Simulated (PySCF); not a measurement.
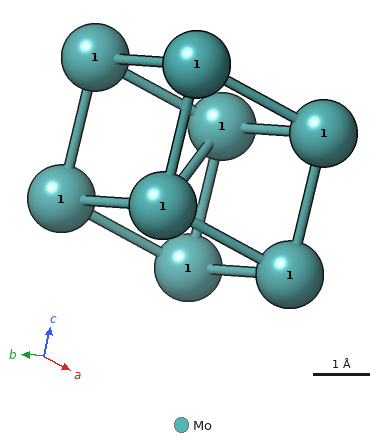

**Figure 1.** The input geometry (ball-and-stick view of the cell of the calculation, seen at an oblique angle; atoms are numbered from 1 in the order of the input). Near neighbours in the crystal (not all of them lie inside the picture): Mo has 8 Mo at 2.74 Å.

Converge calculation of Mo

System: Mo (1 atom in the cell).
Method: Kohn-Sham DFT of a periodic cell in Gaussian orbitals, PBE, DZVP-MOLOPT-SR/GTH-PBE, no spin polarisation (PySCF 2.14.0).

The structure derives from a Materials Project entry. It belongs to a series of runs on one base structure; here: k mesh = 4x4x4.

### Output
```
Discarded 0 diffused primitive functions, 0 contracted functions
time reversal: False
k-points in IBZ                         weights
  0:  0.000000,  0.000000,  0.000000    1/64
  1:  0.500000,  0.500000, -0.000000    6/64
  2:  0.500000,  0.500000,  0.500000    1/64
  3:  0.750000,  0.250000, -0.000000    12/64
  4:  0.750000,  0.500000,  0.500000    12/64
  5:  0.750000,  0.750000,  0.250000    6/64
  6:  0.750000,  0.750000,  0.500000    24/64
  7:  0.750000,  0.750000,  0.750000    2/64

******** <class 'pyscf.pbc.scf.smearing.SmearingKsymAdaptedKRKS'> ********
method = SmearingKsymAdaptedKRKS
initial guess = minao
damping factor = 0
level_shift factor = 0
DIIS = <class 'pyscf.scf.diis.CDIIS'>
diis_start_cycle = 1
diis_space = 8
diis_damp = 0
SCF conv_tol = 1e-07
SCF conv_tol_grad = None
SCF max_cycles = 60
direct_scf = True
direct_scf_tol = 1e-13

******** PBC SCF flags ********
N kpts (BZ) = 64
N kpts (IBZ) = 8
Exchange divergence treatment (exxdiv) = ewald
    madelung (= occupied orbital energy shift) = 0.15199113662580288
    Total energy shift due to Ewald probe charge = -1/2 * Nelec*madelung = -1.06393795638
DF object = <pyscf.pbc.df.fft.FFTDF object>
XC functionals = pbe
small_rho_cutoff = 0
Uniform grid, mesh = [23 23 23]
Set gradient conv threshold to 0.000316228
nelec by numeric integration = 14.000007293075283
init E= -67.8461953708256
    sigma = 0.00183747  Optimized mu = 0.871311586067  entropy = 0.0112541340837
nelec by numeric integration = 13.99999999999998
    Total E(T) = -68.0781360932357  Free energy = -68.0781567723695  E0 = -68.0781464328026
cycle= 1 E= -68.0781360932357  delta_E= -0.232  |g|= 1.63  |ddm|= 10.1
    sigma = 0.00183747  Optimized mu = 0.689146412002  entropy = 0.000529962124423
nelec by numeric integration = 14.0
    Total E(T) = -68.1216852737351  Free energy = -68.1216862475246  E0 = -68.1216857606298
cycle= 2 E= -68.1216852737351  delta_E= -0.0435  |g|= 1.25  |ddm|= 10.7
    sigma = 0.00183747  Optimized mu = 0.774656714265  entropy = 0.000752876363379
nelec by numeric integration = 13.999999999999988
    Total E(T) = -68.2354833733564  Free energy = -68.2354847567442  E0 = -68.2354840650503
cycle= 3 E= -68.2354833733564  delta_E= -0.114  |g|= 0.0358  |ddm|= 4.75
    sigma = 0.00183747  Optimized mu = 0.771141200759  entropy = 0.000739351566269
nelec by numeric integration = 13.999999999999988
    Total E(T) = -68.2355575204342  Free energy = -68.2355588789705  E0 = -68.2355581997023
cycle= 4 E= -68.2355575204342  delta_E= -7.41e-05  |g|= 0.00127  |ddm|= 0.132
    sigma = 0.00183747  Optimized mu = 0.771056126894  entropy = 0.000738117858819
nelec by numeric integration = 13.999999999999988
    Total E(T) = -68.2355576472134  Free energy = -68.2355590034828  E0 = -68.2355583253481
cycle= 5 E= -68.2355576472134  delta_E= -1.27e-07  |g|= 6.04e-06  |ddm|= 0.00459
    sigma = 0.00183747  Optimized mu = 0.771055749856  entropy = 0.000738115000214
nelec by numeric integration = 13.999999999999991
    Total E(T) = -68.2355576472208  Free energy = -68.235559003485  E0 = -68.2355583253529
cycle= 6 E= -68.2355576472208  delta_E= -7.4e-12  |g|= 8.52e-08  |ddm|= 2.11e-05
    sigma = 0.00183747  Optimized mu = 0.771055759987  entropy = 0.000738115004593
```

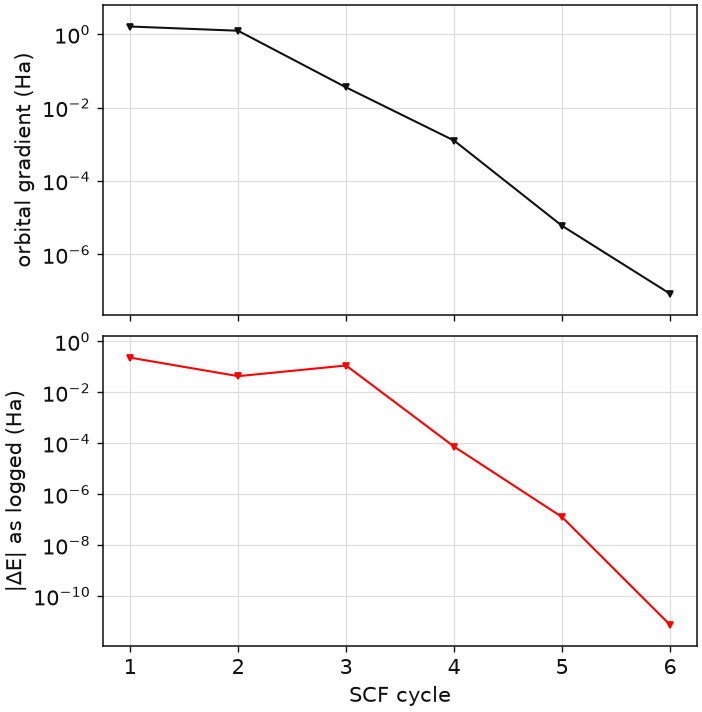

**Figure 2.** Convergence of the self-consistent field: orbital gradient and size of the energy change against the SCF cycle. The residual falls at every step.

```
nelec by numeric integration = 13.999999999999984
    Total E(T) = -68.2355576472208  Free energy = -68.235559003485  E0 = -68.2355583253529
Extra cycle  E= -68.2355576472208  delta_E= 1.42e-14  |g|= 6.39e-08  |ddm|= 5.51e-07
converged SCF energy = -68.2355576472208
levels (eV)
k  0.0000  0.0000  0.0000   -41.680 -13.846 -13.846 -13.846 13.917 19.787 19.787 19.787 22.782 22.782 39.030 39.030
k  0.5000  0.5000 -0.0000   -41.443 -15.169 -14.269 -13.856 15.867 17.784 22.695 22.789 23.394 25.770 32.599 35.422
k  0.5000  0.5000  0.5000   -41.272 -14.761 -14.761 -14.761 15.765 15.765 25.045 25.045 25.045 30.795 30.795 30.795
k  0.7500  0.2500 -0.0000   -41.563 -14.529 -14.061 -13.851 15.868 18.674 19.570 22.159 22.248 22.928 38.223 38.243
k  0.7500  0.5000  0.5000   -41.358 -14.969 -14.520 -14.320 16.804 17.818 20.368 21.445 25.395 28.726 31.841 35.861
k  0.7500  0.7500  0.2500   -41.461 -14.554 -14.295 -14.295 17.358 18.501 20.516 20.516 21.980 24.483 38.934 39.720
k  0.7500  0.7500  0.5000   -41.443 -14.930 -14.406 -13.986 17.186 18.188 19.385 22.419 23.552 27.257 33.730 35.190
k  0.7500  0.7500  0.7500   -41.425 -14.516 -14.516 -14.516 18.508 18.508 18.508 23.496 23.496 30.840 32.853 32.853
Mulliken charges [-0.]
 ** Mulliken pop on meta-lowdin orthogonal AOs **
 ** Mulliken pop  **
pop of  0 Mo 4s           1.99980
pop of  0 Mo 5s           0.84231
pop of  0 Mo 6s           0.00060
pop of  0 Mo 4px          1.99970
pop of  0 Mo 4py          1.99970
pop of  0 Mo 4pz          1.99970
pop of  0 Mo 5px          0.01369
pop of  0 Mo 5py          0.01369
pop of  0 Mo 5pz          0.01369
pop of  0 Mo 4dxy         1.14568
pop of  0 Mo 4dyz         1.14568
pop of  0 Mo 4dz^2        0.81186
pop of  0 Mo 4dxz         1.14568
pop of  0 Mo 4dx2-y2      0.81186
pop of  0 Mo 5dxy         0.00677
pop of  0 Mo 5dyz         0.00677
pop of  0 Mo 5dz^2        0.00810
pop of  0 Mo 5dxz         0.00677
pop of  0 Mo 5dx2-y2      0.00810
pop of  0 Mo 4f-3         0.00298
pop of  0 Mo 4f-2         0.00115
pop of  0 Mo 4f-1         0.00325
pop of  0 Mo 4f+0         0.00257
pop of  0 Mo 4f+1         0.00325
pop of  0 Mo 4f+2         0.00366
pop of  0 Mo 4f+3         0.00298
 ** Mulliken atomic charges  **
charge of    0Mo =     -0.00000
```

The run was set up as follows.

### Input file
```python
import json
import numpy as np
from pyscf.pbc import gto, scf, dft, df

cell = gto.Cell()
cell.basis = 'DZVP-MOLOPT-SR-GTH-q14'
cell.pseudo = 'GTH-PBE-q14'
cell.fromfile('Mo.xyz')
cell.ke_cutoff = 76  # hartree
cell.exp_to_discard = 0.02
cell.precision = 1e-08
cell.space_group_symmetry = True
cell.symmorphic = False
cell.max_memory = 2940  # MB
cell.verbose = 4
cell.build()

res = {}
kpts = cell.make_kpts([4, 4, 4], space_group_symmetry=True, time_reversal_symmetry=True)
cell.space_group_symmetry = False  # the mesh holds the operations; no search on the supercells of the integral code
mf = dft.KRKS(cell, kpts, xc='pbe')
mf = mf.multigrid_numint()
mf = mf.smearing(sigma=0.00183747, method='fermi')  # hartree
mf.conv_tol = 1e-07
mf.max_cycle = 60

mf.kernel()
res.update(converged=bool(mf.converged), e_tot=mf.e_tot, nelec=cell.nelectron, nao=cell.nao, mesh=list(map(int, cell.mesh)), a=cell.lattice_vectors().tolist(), coords=cell.atom_coords().tolist(),
           mo_energy=[np.real(x).tolist() for x in mf.mo_energy], mo_occ=[np.real(x).tolist() for x in mf.mo_occ])
res.update(e_free=mf.e_free, e_zero=mf.e_zero)
res.update(kpts=kpts.kpts_scaled_ibz.tolist(), weights=kpts.weights_ibz.tolist())
res['parts'] = {k: float(np.real(v)) for k, v in mf.scf_summary.items() if np.isscalar(v)}
json.dump(res, open('results.json', 'w'))
if not mf.converged:
    raise SystemExit('SCF not converged')

print('levels (eV)')
for i, kp in enumerate(res['kpts'][:40]):
    print('k %7.4f %7.4f %7.4f  ' % tuple(kp), ' '.join('%.3f' % (x * 27.211386) for x in res['mo_energy'][i][:12]))

mf = mf.to_khf()  # unfold to the whole mesh
kpts = mf.kpts
# Mulliken populations
dm, s = np.asarray(mf.make_rdm1()), np.asarray(mf.get_ovlp())
sites = cell.aoslice_by_atom()[:, 2:]
tot = np.einsum('kij,kji->i', dm, s).real / len(kpts)
res['mulliken'] = [cell.atom_charge(i) - tot[a0:a1].sum() for i, (a0, a1) in enumerate(sites)]
print('Mulliken charges', np.round(res['mulliken'], 5))
res['meta_lowdin'] = mf.mulliken_meta()[1].tolist()
res['done'] = True
json.dump(res, open('results.json', 'w'))
```

### File Mo.xyz
```
1
Lattice="-1.5838089719 1.5838089719 1.5838089719 1.5838089719 -1.5838089719 1.5838089719 1.5838089719 1.5838089719 -1.5838089719" Properties=species:S:1:pos:R:3 pbc="T T T"
Mo     0.0000000000      0.0000000000      0.0000000000
```

Launch command:
```bash
OMP_NUM_THREADS=2 python -u run.py > log
```

### Results in brief

```json
{"quantity": "outcome", "value": "converged"}
{"quantity": "space group (tolerance 0.01 Å)", "value": "Im-3m (229)"}
{"quantity": "electrons treated", "value": "14"}
{"quantity": "free energy", "value": "−1856.7842 eV"}
{"quantity": "total energy", "value": "−1856.7841 eV"}
{"quantity": "Fermi energy of the self-consistent step", "value": "20.981 eV"}
{"quantity": "gap on the k-point mesh", "value": "none (metallic)"}
{"quantity": "hardware", "value": "2 threads of Intel Xeon @ 2.50GHz (Skylake/Cascade Lake), 189 GiB of memory available, shared host"}
{"quantity": "wall time", "value": "1.8 min (CPU time 3.4 min)"}
{"quantity": "peak memory", "value": "0.47 GiB"}
```

### Notes

Points of doubt noted for this run: coarse mesh. The k-point mesh is coarse for a cell of this size, so the results may not be converged.
